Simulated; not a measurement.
Consider this structure.

```xyz
24
Lattice="4.4032 0.0000 0.0000 0.0000 18.9289 0.0000 0.0000 0.0000 3.1135" Properties=species:S:1:pos:R:3 pbc="T T T"
Al    3.5479   10.3421    0.0000
N     0.1242   11.9590    0.0000
Al    1.1956   11.8114    1.5568
N     2.3103   13.3689    1.5568
Al    3.4009   13.4608    0.0000
N     0.1087   15.0244    0.0000
Al    1.1993   14.9325    1.5568
N     2.3258   16.4343    1.5568
Al    3.3972   16.5819    0.0000
N     0.2003   18.1576    0.0000
Al    1.3464   18.0512    1.5568
Al    3.0568    0.8777    1.5568
N     4.2029    0.7713    0.0000
Al    1.0060    2.3470    0.0000
N     2.0774    2.4945    1.5568
Al    3.2039    3.9963    1.5568
N     4.2945    3.9045    0.0000
Al    1.0023    5.4681    0.0000
N     2.0929    5.5600    1.5568
Al    3.2076    7.1175    1.5568
N     4.2789    6.9699    0.0000
Al    0.8552    8.5867    0.0000
N     2.0013    8.6932    1.5568
N     2.4019   10.2357    1.5568
```

What crystal do these data define?

The structure is one of AlN. The lattice is primitive orthorhombic and the space group Pnnm (No. 58). In the cell are 12 Al, 12 N, which makes 12 formula units. The numbers of neighbours within bonding distance are Al 4 and N 4.

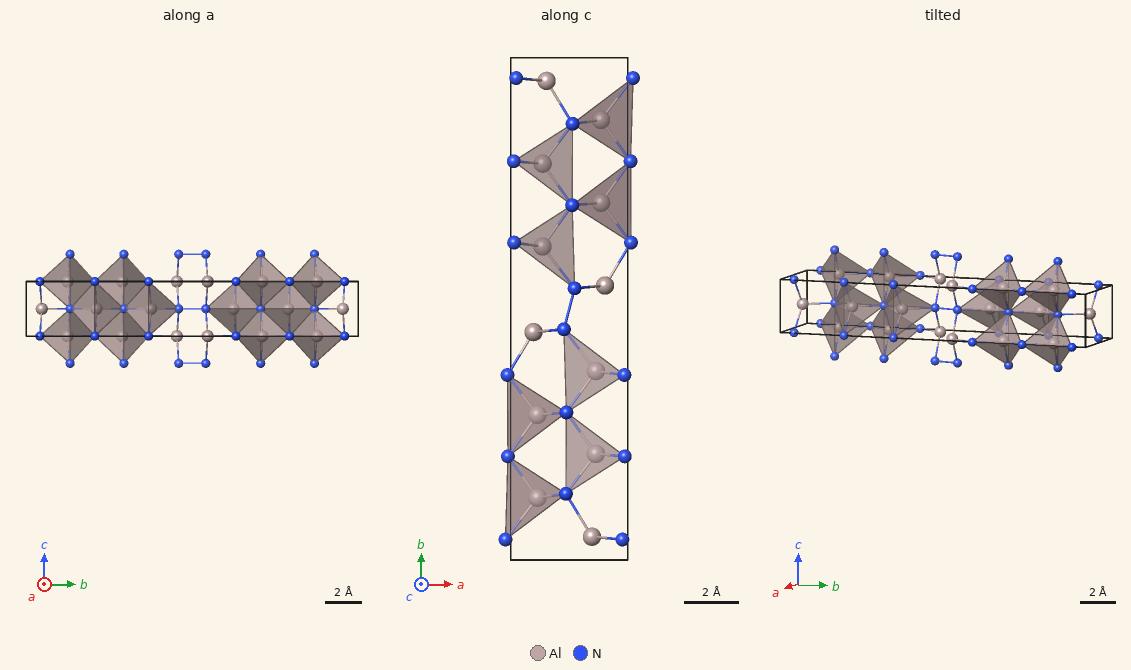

Crystal structure, polyhedral style, seen along the a axis, along the c axis and slightly off an axis. The box is the conventional unit cell; atoms on or close to its faces, edges and corners are drawn wherever they repeat. A few atoms beyond the faces are included. Colours: aluminium light grey, nitrogen blue.

Origin of the cell: a structure based on an entry of the Materials Project. It was relaxed with the program, DFT PBE, scalar-relativistic, plane waves, PAW under a constraint or pressure on the cell, so some stress remains.

The PBE cell relaxation behind this (24 atoms in its input) took 15 min on 2 threads of Intel Xeon at 2.5 GHz (Skylake/Cascade Lake), with a peak memory of 0.95 GiB. Command: `dft run input.yaml --threads 2 --pin off --max-ram 5120MiB --backend cpu --events-out ev --progress --plain --runs-dir out`. The host was shared, and the program was a development build.
